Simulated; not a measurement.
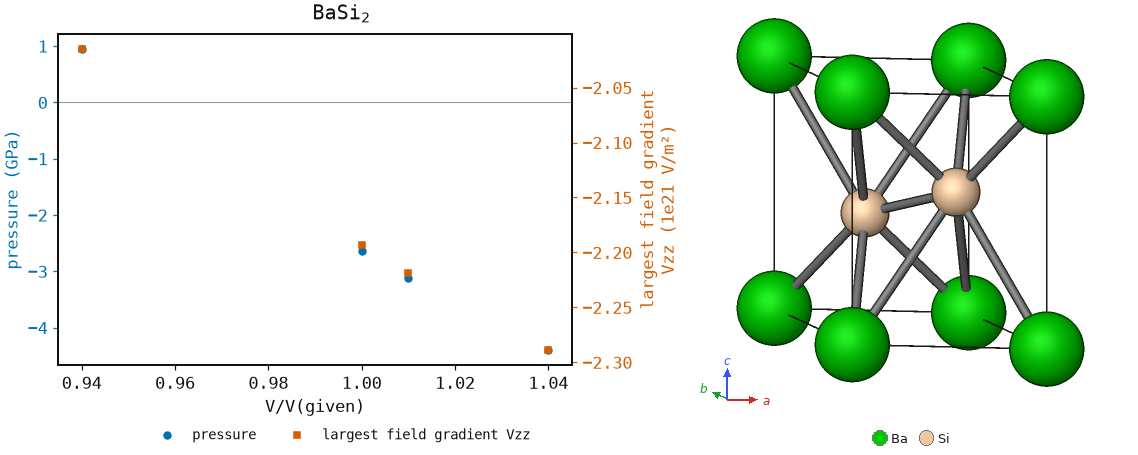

Plotted: pressure and largest field gradient Vzz against V/V(given) for BaSi₂, space group P-3m1 (No. 164). The conventional cell is drawn beside the plot.

Cell as given: a = 4.047 Å, b = 4.047 Å, c = 5.330 Å, α = 90.00°, β = 90.00°, γ = 120.00°; 3 atoms.

How it was computed, with an electronic-structure code: periodic Kohn-Sham DFT of a crystal at fixed atoms, scaled to the stated factor times the given cell; pressure positive in compression. Level: LDA.

- method: all-electron PAW
- relativity: scalar
- k mesh: 12×12×8
- occupations: Fermi–Dirac
- smearing width: 0.08 eV
- nucleus: Gaussian

V(given) is 25.20 Å³/atom.

The point at V/V(given) 0.98 is left out of the plot. What does the calculation give there?

```json
{"V/V(given)": "0.98", "pressure (GPa)": "-1.571", "largest field gradient Vzz (1e21 V/m²)": "-2.138"}
```

Keep in mind: field gradient without spin-orbit coupling on heavy atoms; no gap: field gradients move with the k mesh; no spin-orbit coupling on heavy atoms; the atomic fractions, and in a volume scan the shape, are frozen while scaling, which makes layered, chain and framework solids too stiff.

Time and hardware: 5 timed runs behind this (inputs of 3 atoms) took 9.7 to 14 s of wall time each (median 10 s), on one thread of Intel Xeon 6975P-C (Granite Rapids). Launch command: `dft run input.yaml --threads 1 --pin off --max-ram 4096MiB --backend cpu --events-out ev --progress --plain --runs-dir out`. The hosts were shared, so the times are rough. The program was a development build.
